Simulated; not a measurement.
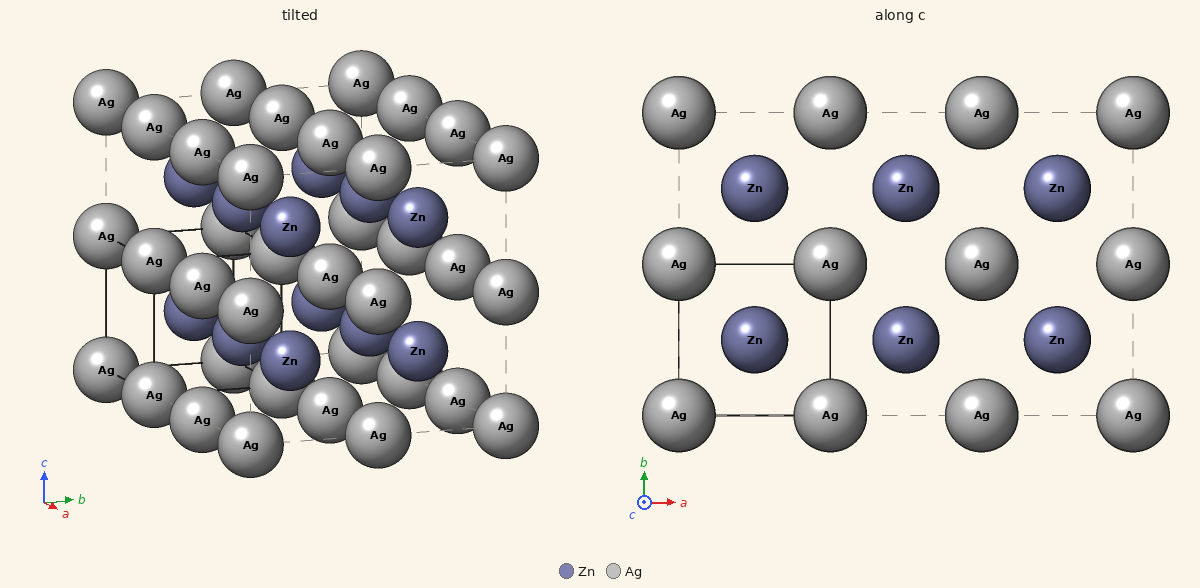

Shown here is a spheres-only view of the crystal, taken slightly off an axis and along the c axis. Solid lines give the conventional unit cell, repeated here 3×2×2 times. Cell: a = 3.218 Å, b = 3.218 Å, c = 3.218 Å, α = 90.00°, β = 90.00°, γ = 90.00°.

- The formula is ZnAg.
- It is primitive cubic, space group Pm-3m (No. 221).
- Among the common structure types it is caesium chloride (CsCl, B2) type.
- There are 2 atoms in the cell: 1 Zn, 1 Ag.
- The coordination shell of Zn holds eight Ag in a cubic arrangement at about 2.8 Å. Ag is coordinated by eight Zn in a cubic arrangement at about 2.8 Å.

The initial geometry was a structure as deposited in the Crystallography Open Database. The cell was then strained or its atoms displaced on purpose. It went into a calculation with the program.

The run behind this (2 atoms in its input) took 2.5 s of wall time on one thread (processor not recorded). The program was a development build.
